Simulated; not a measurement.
Run report: Mo3HS6, single-point calculation

- system: Mo3HS6 (slab, 10 atoms in the cell)
- method: DFT PBEsol, scalar-relativistic, plane waves, PAW, no spin polarisation

The structure derives from an entry of the Crystallography Open Database. It belongs to a series of runs on one base structure; here: H lifted by +1.20 A from its best place. Figures and captions count atoms from 1; the log counts them from 0 in places.

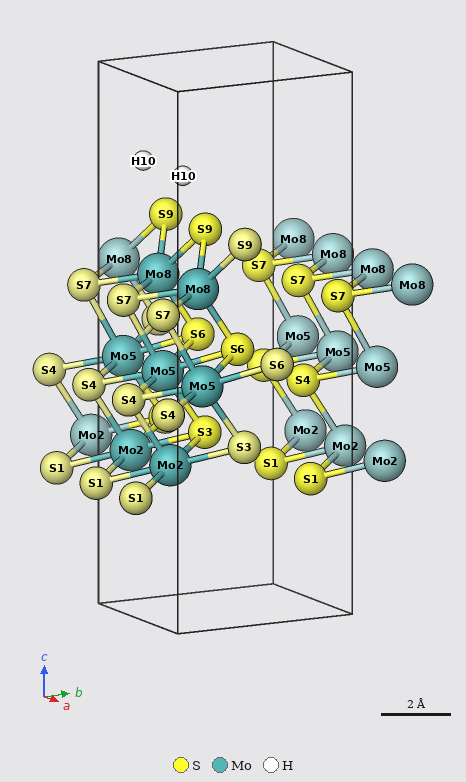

**Figure 1.** The structure (ball-and-stick view of the 2 × 1 repeat of the cell, with the vacuum cut short, seen slightly off an axis; neighbours outside the cell are drawn fainter; atoms are numbered from 1 in the order of the input). An atom can appear more than once, as a periodic image.

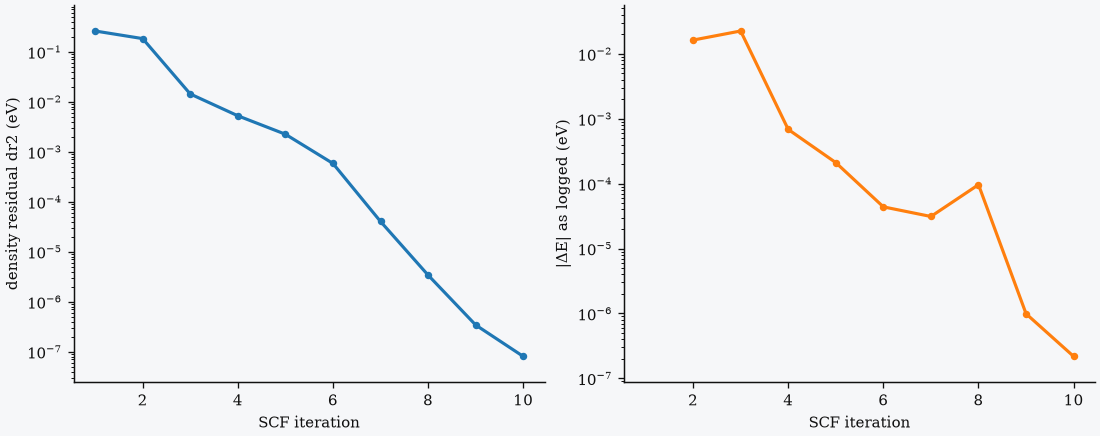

**Figure 2.** Convergence of the self-consistent field: density residual dr2 and size of the energy change against the SCF iteration. The residual falls at every step.

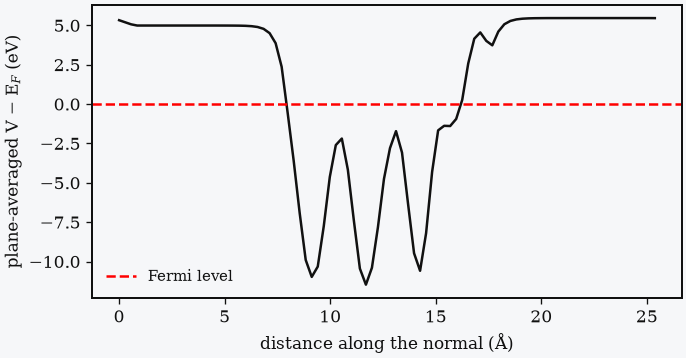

**Figure 3.** Plane average of the electrostatic potential energy of an electron across the cell, from the Fermi level. The vacuum level lies 5.47 eV above the Fermi level on the upper side and 4.99 eV on the lower.

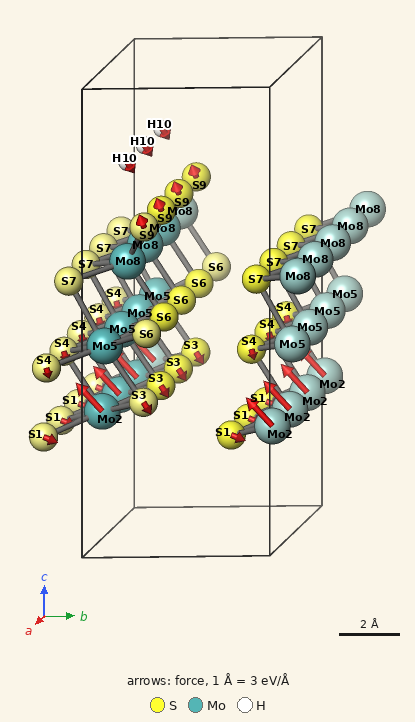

**Figure 4.** Forces on the atoms as red arrows (ball-and-stick view of the 3 × 1 repeat of the cell, with the vacuum cut short, seen slightly off an axis; neighbours outside the cell are drawn fainter; atoms are numbered from 1 in the order of the input); the smallest are left out. The largest act on Mo2 (3.98 eV/Å); S9 (1.65 eV/Å); S1 (1.61 eV/Å); H10 (1.54 eV/Å), among others. The geometry is not a stationary point of this energy.

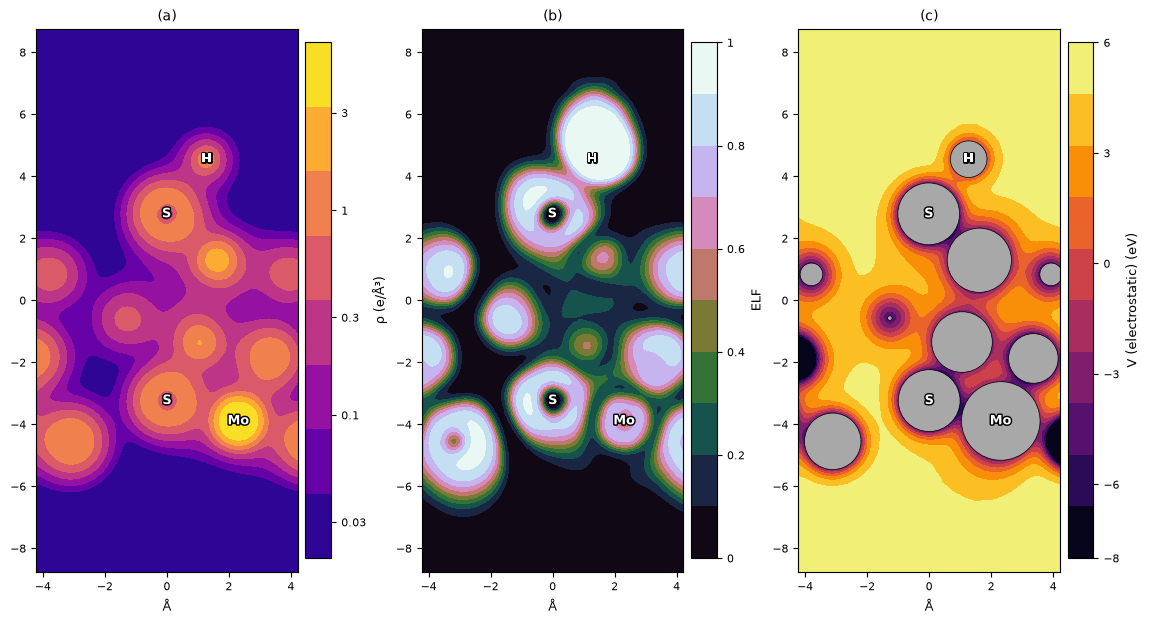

**Figure 5.** (a) valence pseudo-density; (b) ELF; (c) electrostatic potential energy of an electron on the (110) plane of the calculation cell, a cut from vacuum to vacuum. Grey discs, where drawn, cover atomic cores. Mo–S (2.41 Å): ρ at the midpoint is about 0.57 e/Å³; the ELF is about 0.35 at the midpoint. The density dies away to nearly zero in the vacuum. The strong features right at Mo lie inside the PAW spheres (semicore, d or f shells) and say nothing about bonding. In a PAW calculation such maps are meaningful between the atoms, not at the nuclei.

The input that produced these results follows, with the program's output.

### Input
```yaml
crystal:
  lattice:
    - [3.1204068985, 0.0, 0.0]
    - [-1.5602034492, 6.1523257957, 0.0]
    - [0.0, 0.0, 25.6597815141]
  atoms:
    - { symbol: S, position: [0.8927216587, 0.7854433174, 0.3312576919] }
    - { symbol: Mo, position: [0.532155393, 0.0643107859, 0.3568487551] }
    - { symbol: S, position: [0.1715891272, 0.3431782543, 0.3824398182] }
    - { symbol: S, position: [0.4248770516, 0.8497541032, 0.4354374436] }
    - { symbol: Mo, position: [0.0634283179, 0.1268429315, 0.4560351157] }
    - { symbol: S, position: [0.7047428115, 0.4094654124, 0.4861970894] }
    - { symbol: S, position: [0.9628665561, 0.9257405526, 0.5411345583] }
    - { symbol: Mo, position: [0.6028601598, 0.205722103, 0.5588565878] }
    - { symbol: S, position: [0.1730160878, 0.3460381128, 0.6172031673] }
    - { symbol: H, position: [0.3396827545, 1.1793714461, 0.6859383869] }
basis:
  ecutwfc: 420
kpoints:
  mp_grid: { grid: [10, 5, 1] }
hamiltonian:
  xc: pbesol
scf:
  occupations: { method: gaussian, width: 0.1 }
output:
  forces: true
  stress: true
  eigenvalues: true
  write_density: true
  write_potential: true
  elf: true
  volumetric_format: npy
efield:
  axis: 3
  dipole_correction: true
  ramp_width: 0.04
```

Launched with:
```bash
dft run input.yaml --threads 4 --pin off --max-ram 10240MiB --backend cpu --events-out ev --progress --plain --runs-dir out
```

### What the program printed
```
Engine: dft, x86_64-unknown-linux-gnu
Pseudopotentials: kind: paw
Pseudopotential: S, paw, valence charge 6, recommended cutoff 420 eV (normal), S.paw
Pseudopotential: Mo, paw, valence charge 14, recommended cutoff 420 eV (normal), Mo.paw
Pseudopotential: H, paw, valence charge 1, recommended cutoff 420 eV (normal), H.paw
Functional definition: PBEsol
  exchange = pbesol_x
  correlation = pbesol_c
Crystal: 10 atoms, lattice volume = 492.610 Å³
Basis set: ecut = 420 eV, 9633 PW (Γ), exchange–correlation on 48×90×360 points (8 copies of the dense FFT grid, shifted against one another)
Bands: 50, of which v1, the nominal top of the filled ones, is band 40 counted from 1 (39 counted from 0)
Symmetry: 1 space group operations
Space group: P1 (ITA 1), of the structure as read, at distance tolerance 7.9e-5 Å
k-points: 26 of 50 (time reversal used)
Non-local potential: S, projectors of the file, l = 0: 2, l = 1: 2, l = 2: 2
Non-local potential: Mo, projectors of the file, l = 0: 3, l = 1: 2, l = 2: 2, l = 3: 1
Non-local potential: H, projectors of the file, l = 0: 2, l = 1: 1
PAW form: soft (Blöchl's): semilocal exchange-correlation on the pseudo side does not see the compensation charge
PAW frozen core: S, regenerated for the run's functional, and the local potential with it (the file was generated under x = pbe(κ = 0.804, μ = 0.2195149727645171), c = pbe(β = 0.06672455060314922))
PAW frozen core: Mo, regenerated for the run's functional, and the local potential with it (the file was generated under x = pbe(κ = 0.804, μ = 0.2195149727645171), c = pbe(β = 0.06672455060314922))
PAW one-centre angular grid: S, 110 points (default); XC on 64 Gauss nodes
PAW one-centre angular grid: Mo, 590 points (default); XC on 64 Gauss nodes
PAW one-centre angular grid: H, 110 points (default); XC on 64 Gauss nodes
Initial density: superposition of atomic densities (neutral atoms: chi_scale 0, normalization atom), corrected by the library's trained network
Initial wavefunctions: pseudopotential atomic-orbital guess
Functional: x = pbesol(κ = 0.804, μ = 0.12345679012345678), c = pbesol(β = 0.046)
SCF iter   1: F=—  HF=-20019.695200 eV  |F-HF|=—  |Δ(HF+E_count)|=         —  Δρ=6.32e-3  dr2=2.60e-1  ethr=1.77e-3  p=-0.103 e·Å  D=-3.78e-2 V/Å  ΔV_dip=0.97 eV  dr2_dipole=4.12e-4  V_vac-E_F(+/−)=5.52/4.55 eV  ⟨swp⟩=9.9  Hψ=6594  notcnv=0
efield: sawtooth ramp at fractional position 0.9886 (placed from the atoms, in the widest stretch of the axis that holds none; the zero of the levels goes with the place), width 0.0400; the density the first Hamiltonian is built on has a dipole p = -0.103 e·Å; the dipole correction subtracts the counter field D = -3.78e-2 V/Å, which shifts the + side's vacuum level by +0.97 eV against the − side's; the planar-averaged density in the ramp window peaks in size at 5.1e-6 e/Å³
preconditioner: auto → LDOS  [metal: Δε(μ)=0.006 eV  Ē_g=7.245 eV  σ=0.100 eV  W_gap=0.03  n_scr=46 (ndim 8)  ℏωp=12.4 eV  f_vac=0.595  D(μ)=6.89/eV (n_scr^D=30)  β→1.0]
SCF iter   2: F=—  HF=-20019.678927 eV  |F-HF|=—  |Δ(HF+E_count)|=   1.63e-2  Δρ=4.29e-3  dr2=1.83e-1  ethr=3.29e-4  p=-0.038 e·Å  D=-1.40e-2 V/Å  ΔV_dip=0.36 eV  dr2_dipole=2.23e-3  V_vac-E_F(+/−)=5.50/5.14 eV  ⟨swp⟩=2.0  Hψ=2330  notcnv=0  defer=50
SCF iter   3: F=—  HF=-20019.656440 eV  |F-HF|=—  |Δ(HF+E_count)|=   2.25e-2  Δρ=1.03e-3  dr2=1.43e-2  ethr=2.32e-4  p=-0.058 e·Å  D=-2.13e-2 V/Å  ΔV_dip=0.55 eV  dr2_dipole=1.19e-4  V_vac-E_F(+/−)=5.49/4.95 eV  ⟨swp⟩=2.0  Hψ=1819  notcnv=0  defer=50
SCF iter   4: F=—  HF=-20019.655756 eV  |F-HF|=—  |Δ(HF+E_count)|=   6.85e-4  Δρ=5.72e-4  dr2=5.24e-3  ethr=1.81e-5  p=-0.053 e·Å  D=-1.95e-2 V/Å  ΔV_dip=0.50 eV  dr2_dipole=6.13e-4  V_vac-E_F(+/−)=5.49/4.98 eV  ⟨swp⟩=2.0  Hψ=1782  notcnv=0  defer=50
SCF iter   5: F=—  HF=-20019.655545 eV  |F-HF|=—  |Δ(HF+E_count)|=   2.11e-4  Δρ=3.55e-4  dr2=2.24e-3  ethr=6.63e-6  p=-0.052 e·Å  D=-1.90e-2 V/Å  ΔV_dip=0.49 eV  dr2_dipole=5.06e-4  V_vac-E_F(+/−)=5.48/4.99 eV  ⟨swp⟩=1.4  Hψ=1326  notcnv=0  defer=50
SCF iter   6: F=—  HF=-20019.655501 eV  |F-HF|=—  |Δ(HF+E_count)|=   4.39e-5  Δρ=1.75e-4  dr2=5.83e-4  ethr=2.83e-6  p=-0.050 e·Å  D=-1.85e-2 V/Å  ΔV_dip=0.47 eV  dr2_dipole=9.61e-5  V_vac-E_F(+/−)=5.47/4.99 eV  ⟨swp⟩=1.7  Hψ=1470  notcnv=0  defer=50
SCF iter   7: F=—  HF=-20019.655470 eV  |F-HF|=—  |Δ(HF+E_count)|=   3.12e-5  Δρ=4.90e-5  dr2=4.03e-5  ethr=7.38e-7  p=-0.050 e·Å  D=-1.85e-2 V/Å  ΔV_dip=0.48 eV  dr2_dipole=1.03e-5  V_vac-E_F(+/−)=5.47/4.99 eV  ⟨swp⟩=2.0  Hψ=1641  notcnv=0  defer=50
SCF iter   8: F=—  HF=-20019.655373 eV  |F-HF|=—  |Δ(HF+E_count)|=   9.64e-5  Δρ=1.54e-5  dr2=3.41e-6  ethr=5.10e-8  p=-0.050 e·Å  D=-1.85e-2 V/Å  ΔV_dip=0.47 eV  dr2_dipole=4.19e-7  V_vac-E_F(+/−)=5.47/4.99 eV  ⟨swp⟩=2.3  Hψ=1861  notcnv=0  defer=31
SCF iter   9: F=—  HF=-20019.655374 eV  |F-HF|=—  |Δ(HF+E_count)|=   9.90e-7  Δρ=5.59e-6  dr2=3.43e-7  ethr=4.32e-9  p=-0.050 e·Å  D=-1.85e-2 V/Å  ΔV_dip=0.48 eV  dr2_dipole=6.92e-9  V_vac-E_F(+/−)=5.47/4.99 eV  ⟨swp⟩=2.0  Hψ=1879  notcnv=0  defer=31
SCF iter  10: F=-20019.655375 eV  HF=-20019.655375 eV  |F-HF|=2.29e-8  |Δ(HF+E_count)|=   2.18e-7  Δρ=2.47e-6  dr2=8.07e-8  ethr=1.27e-10  p=-0.050 e·Å  D=-1.85e-2 V/Å  ΔV_dip=0.48 eV  dr2_dipole=5.05e-9  V_vac-E_F(+/−)=5.47/4.99 eV  ⟨swp⟩=18.9  Hψ=10879  notcnv=0
SCF 1 converged in 10 iterations: F = -20019.655375 eV  dr2 = 8.07e-8
  greatest PAW one-centre occupation: 0.999 electrons in one spin orbital (limit 2), on the Mo atom at site 7 (counted from 0), in its partial waves of l = 0
WARN: The output density's exchange-correlation potential varies sharply where the density is thin. Do not read a vacuum level from v_tot or v_xc, or from such a field of the output density. On a cell that repeats whose density bears no net charge and no dipole along the vacuum's axis use v_es (v_loc + v_h of the components); under efield.dipole_correction with no amplitude use v_es + v_field, which holds any external_charges[].barrier, or the levels of the report's work_function block, which leave it out; under a non-zero efield.amplitude the vacuum is tilted and has no level; on a cell that repeats and bears such a dipole with no correction it is tilted too, and efield.dipole_correction with no amplitude gives each side of its ramp a level where efield: is served; in a cell that repeats whose density bears a net charge (total_charge, or a fill off its count) it is curved and has none; of a slab under crystal.periodic whose density bears no net charge use v_es, which has a level on each side, short of where the two are joined; of another it falls or rises all the way out and has none; of a slab beside external_charges read slab_vacuum_level instead, which it has where they leave it neutral. The grid or the basis barely resolves most such structure, and the values can differ between equally converged runs; as a rule a tighter scf.convergence.dr2_threshold does not remove it. Where the density itself ripples (under the LDA too) a higher basis.ecutwfc lessens it. The files hold the spikes' plane waves up to the density's cutoff. Files: v_tot_of_output_density and the like, and their columns of v_z.tsv (output.write_potential); v_xc_of_output_density and the like, and their columns of v_comp_z.tsv (output.write_potential_components). Measured: with its Gaussian average of σ = 0.25 Å subtracted twice, the exchange-correlation potential is over 0.1 eV at 1284 of the grid points where the equally averaged density (valence and model cores) is under 1e-3 e/Å³, and 0.636 eV at the most among them, at an averaged density of 3.7e-4 e/Å³. The input density's (outcome.potential() and, of a run that writes arrays, v_tot and v_xc) is over 0.1 eV, so measured, at 1349 points of its own thin density, 0.642 eV at the most. See output.write_potential in the manual, Limitations
SCF converged after 10 iterations
Free energy (F): -20019.655375 eV
Harris-Foulkes:  -20019.655375 eV  (|F-HF|=2.29e-8)
Internal energy: -20019.617677 eV  (E = F + TS)
E sigma→0 (E₀):  -20019.636526 eV
Entropy (-TS):   -0.037698 eV (-3.770 meV/atom)
Fermi energy:    0.092105 eV
Dipole field:    D = -0.018467 V/Å  (p = -0.050273 e·Å, saw-weighted, corrected)
Work function:   Φ+ = 5.4659 eV   Φ− = 4.9920 eV
Levels:          The Fermi level and band energies are counted from a zero that moves with the ramp; work functions are not
--- Per-component energies (eV) ---
  E_band       = -1305.133196
  E_kinetic    = 1972.680676
  E_local      = -63805.425762  (includes V_loc(G=0)·N_el)
  E_nonlocal   = 608.117928
  E_hartree    = 30800.993274
  E_xc         = -1128.348200
  E_vxc        = -1215.200733  (∫ρ·V_xc dr)
  E_paw        = -12936.707608  (= ΣΔE_a)
  E_vpaw       = -465.604732  (= ΣTr[D̂ρ^β])
  E_aug_tail   = -0.000695  (compensation charges beyond the density's cutoff)
  E_efield     = 0.000464  (sawtooth field / dipole correction)
  E_vefield    = -1.670306  (∫n·V_field dr)
  E_ewald      = 24468.072653
  E_core_change = 0.999594  (= ΣΔE_core)
  E_smearing   = -0.037698  (= −TS)
  E_closure    = -0.000000  (closes the sum)
  Σ components = -20019.655375   (vs F -20019.655375, Δ=0.00e0)
--- Forces (eV/Å), atoms counted from 1 ---
  atom   1  S      0.00465593     1.51348122    -0.55767450
  atom   2  Mo     0.02923876    -2.75273329     2.87935378
  atom   3  S     -0.00274555     0.84286312    -1.26284471
  atom   4  S      0.00221685     0.31010286    -1.13078788
  atom   5  Mo     0.02465943     0.11983813     0.00395345
  atom   6  S      0.08434969    -0.01861526    -0.04782077
  atom   7  S      0.04897616     0.07035836    -0.04901627
  atom   8  Mo    -0.35724982    -0.37436849     0.00676900
  atom   9  S      0.73919600    -0.36973172     1.43191984
  atom  10  H     -0.57330100     0.65881803    -1.27386698
  max |Σ_I F_I| component: 1.50e-5 eV/Å
--- Stress (GPa, compression-positive) ---
       -0.842367       0.236043      -0.384011
        0.236043      -0.438096       0.622364
       -0.384011       0.622364      -1.391809
  P = ⅓ Tr σ = -0.8908 GPa (-8.908 kbar)
--- Band table (eV; the first three rows and the last of 26) ---
  k-point 0: bands = ["-61.4610", "-61.2996", "-61.1218", "-35.7507", "-35.6081", "-35.5087", "-35.4846", "-35.4762", "-35.2741", "-35.2486", "-35.2309", "-35.1761", "-14.6783", "-13.7220", "-13.3768", "-13.3034", "-12.7595", "-12.1949", "-6.5447", "-6.0913", "-5.6325", "-5.2719", "-4.6276", "-4.2633", "-4.0148", "-3.7444", "-3.6524", "-3.5154", "-3.1875", "-2.8342", "-2.3526", "-2.0305", "-1.7412", "-1.6810", "-1.4931", "-1.2598", "-0.9366", "-0.7860", "-0.7272", "-0.3370", "-0.0530", "0.2562", "1.1250", "1.4077", "1.5024", "2.1121", "2.2371", "2.4372", "3.3527", "3.5691"]
  k-point 1: bands = ["-61.4610", "-61.2996", "-61.1218", "-35.7507", "-35.6081", "-35.5087", "-35.4846", "-35.4762", "-35.2741", "-35.2486", "-35.2309", "-35.1761", "-14.5932", "-13.7008", "-13.4281", "-13.3485", "-12.7738", "-12.2605", "-6.3002", "-6.1962", "-5.5676", "-5.1587", "-4.6751", "-4.2245", "-4.0008", "-3.7574", "-3.6284", "-3.5088", "-3.1749", "-3.0255", "-2.3982", "-2.1365", "-1.9463", "-1.7542", "-1.5673", "-1.0366", "-0.9776", "-0.8041", "-0.5983", "-0.2946", "-0.0533", "0.2060", "1.1446", "1.4364", "1.4600", "2.0881", "2.1872", "2.3938", "3.4631", "3.7068"]
  k-point 2: bands = ["-61.4610", "-61.2996", "-61.1218", "-35.7507", "-35.6081", "-35.5088", "-35.4846", "-35.4762", "-35.2742", "-35.2486", "-35.2309", "-35.1761", "-14.3961", "-13.7823", "-13.5448", "-13.3223", "-12.7920", "-12.3769", "-6.3410", "-5.7320", "-5.4474", "-5.0532", "-4.8005", "-4.2916", "-3.9491", "-3.7519", "-3.5969", "-3.5012", "-3.3889", "-3.1476", "-2.5756", "-2.2881", "-1.9881", "-1.7831", "-1.5788", "-1.0799", "-0.9704", "-0.8400", "-0.4940", "-0.1407", "-0.0355", "0.1348", "1.1260", "1.3971", "1.5229", "2.0251", "2.0579", "2.3644", "3.6156", "3.7815"]
  k-point 25: bands = ["-61.4359", "-61.2736", "-61.0989", "-35.8088", "-35.7167", "-35.6000", "-35.5609", "-35.4685", "-35.4264", "-35.3956", "-35.2697", "-35.2177", "-13.1520", "-12.9498", "-12.7156", "-12.5921", "-12.2419", "-11.6988", "-6.5903", "-6.4470", "-5.7802", "-5.3871", "-5.0201", "-4.8196", "-4.5356", "-4.3274", "-4.1162", "-4.0293", "-3.7479", "-3.6298", "-3.3603", "-3.1102", "-2.8836", "-2.6445", "-2.3206", "-1.6970", "-1.5323", "-0.5182", "0.1127", "0.4715", "0.7491", "1.1330", "1.4137", "1.8228", "2.0377", "2.1029", "2.2607", "2.4521", "3.0218", "4.2355"]
```

### Summary

- outcome: converged
- electrons treated: 79
- free energy: −20019.6554 eV
- work function, top face: 5.47 eV
- work function, bottom face: 4.99 eV
- Fermi energy: 0.092 eV
- gap on the k-point mesh: none (metallic)
- work function (upper face): 5.47 eV
- largest force (length of the vector): 3.984 eV/Å
- hardware: 4 threads of Intel Xeon @ 2.50GHz (Skylake/Cascade Lake), 32 GiB of memory available, shared host
- wall time: 19 s (CPU time 74 s)
- peak memory: 1.2 GiB

### Remarks

The program warns: the exchange-correlation potential is rough where the density is thin. The cell holds an odd number of electrons but the run has no spin polarisation.
